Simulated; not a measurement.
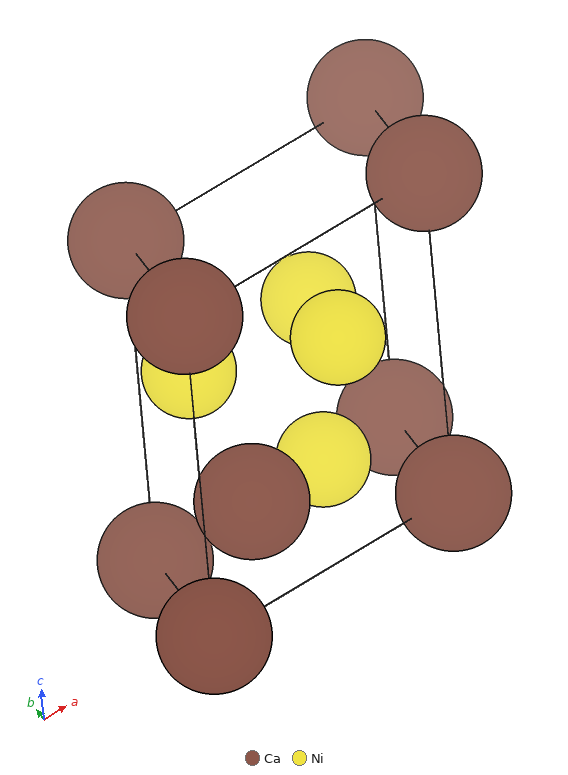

Structure drawing (spheres-only), viewed slightly off an axis. The simulation cell is drawn as a box.

```yaml
crystal:
  lattice:
    - [0.00000, 3.53294, 3.53294]
    - [3.53294, 0.00000, 3.53294]
    - [3.53294, 3.53294, 0.00000]
  atoms:
    - { symbol: Ca, position: [0.00000, 0.00000, 0.00000] }
    - { symbol: Ca, position: [0.25000, 0.25000, 0.25000] }
    - { symbol: Ni, position: [0.62500, 0.62500, 0.62500] }
    - { symbol: Ni, position: [0.12500, 0.62500, 0.62500] }
    - { symbol: Ni, position: [0.62500, 0.12500, 0.62500] }
    - { symbol: Ni, position: [0.62500, 0.62500, 0.12500] }
```

Theory: DFT PBEsol, scalar-relativistic, plane waves, PAW. Numerical settings: a basis cut at 420 eV, 10×10×10 k-points, Gaussian smearing of 0.1 eV, no spin polarisation (a spin-restricted run, not always the ground state).

Question: Predict the Bader charges.

Answer: Ca +1.17 e; Ni -0.59 e.

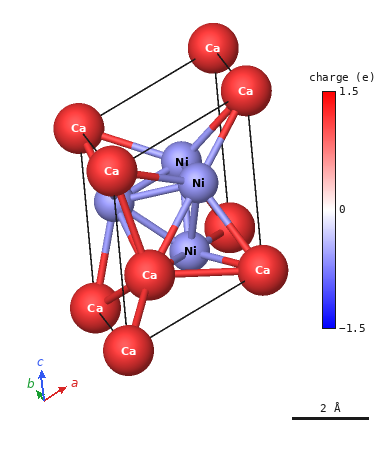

The atoms coloured by those charges.

Provenance: a structure listed in the Materials Project. Earlier steps of the study, as a rule a relaxation of our own, may have changed the cell and positions, so they can lie some per cent off the listed ones. A calculation with the program used it as input.

Timing: a run of the PBEsol single point behind this (6 atoms in its input) took 45 s of wall time on 2 threads of Arm Neoverse V2, with a peak memory of 0.63 GiB. Command: `dft run input.yaml --threads 2 --pin off --max-ram 5120MiB --backend cpu --events-out ev --progress --plain --runs-dir out`. The host was shared with other jobs. The program was a development build.
